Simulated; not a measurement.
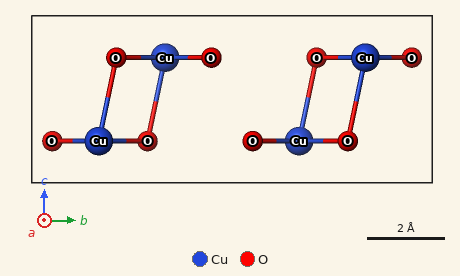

This is the input geometry for a relaxation of a crystal of CuO2 (set up in Cmcm). The picture is a ball-and-stick view of the conventional cell (2 times the calculation's cell), seen along the a axis. Lengths and directions refer to the drawn axes.

The run lets cell and atoms move.

Method: Kohn-Sham DFT of a periodic cell, PBEsol, built-in PAW.

Input file:
```yaml
crystal:
  lattice:
    - [1.412615, -5.210747, 0.0]
    - [1.412615, 5.210747, 0.0]
    - [0.0, 0.0, 4.343424]
  atoms:
    - { symbol: Cu, position: [0.167253, 0.832747, 0.75] }
    - { symbol: Cu, position: [0.832747, 0.167253, 0.25] }
    - { symbol: O, position: [0.78897, 0.21103, 0.75] }
    - { symbol: O, position: [0.21103, 0.78897, 0.25] }
    - { symbol: O, position: [0.551486, 0.448514, 0.75] }
    - { symbol: O, position: [0.448514, 0.551486, 0.25] }
hamiltonian:
  xc: pbesol
  pseudopotentials: { kind: paw }
kpoints:
  mp_grid: { grid: [10, 10, 6] }
scf:
  occupations: { method: fermi_dirac, width: 0.05 }
output:
  forces: true
  stress: true
  eigenvalues: true
  write_density: true
  write_potential: true
  elf: true
  volumetric_format: npy
relax:
  f_tol: 0.01
  max_steps: 40
  cell: { stress_tol: 0.05, p_target: 30.0 }
```

Launched with:
```bash
dft run input.yaml --threads 2 --pin off --max-ram 5632MiB --backend cpu --events-out ev --progress --plain --runs-dir out
```

> Where does the relaxation end?

The largest moves relative to the cell, 0.30 Å, are those of O atoms. Largest moves by element: O 0.30 Å, Cu 0.11 Å. The volume changes by −26.4 %, with a 2.825 → 2.830 Å (+0.2 %), b 10.421 → 8.907 Å (−14.5 %), c 4.343 → 3.734 Å (−14.0 %). Near-neighbour distances that change, for instance: Cu–O 2.219 → 1.908 Å, Cu–O 1.899 → 1.918 Å, Cu–O 1.858 → 1.873 Å. The space group stays Cmcm (No. 63). After 12 accepted moves (15 points after the start) the energy has risen by 0.438 eV per cell of the calculation. With the target pressure of 30 GPa, the enthalpy E + pV changes by −2.723 eV per cell of the calculation. Largest force component: 0.52 eV/Å at the start, 0.00012 eV/Å at the end. Pressure: −8.72 GPa at the start and 30.00 GPa at the end. At 3 points the geometry stayed and the basis and grid were re-selected for the new cell (energy shift of 27.8 meV per cell of the calculation at most each time).

The end point in the same view:

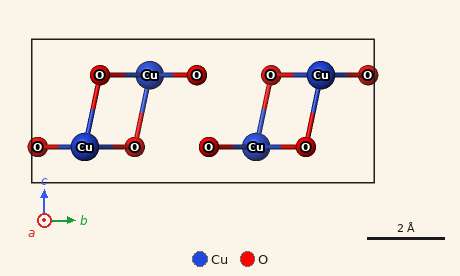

Cost: the PBEsol cell relaxation behind this (6 atoms in its input) needed 1.9 min of wall time on 2 threads of Arm Neoverse V2, with a peak memory of 0.54 GiB. The host was shared with other jobs. The program was a development build.
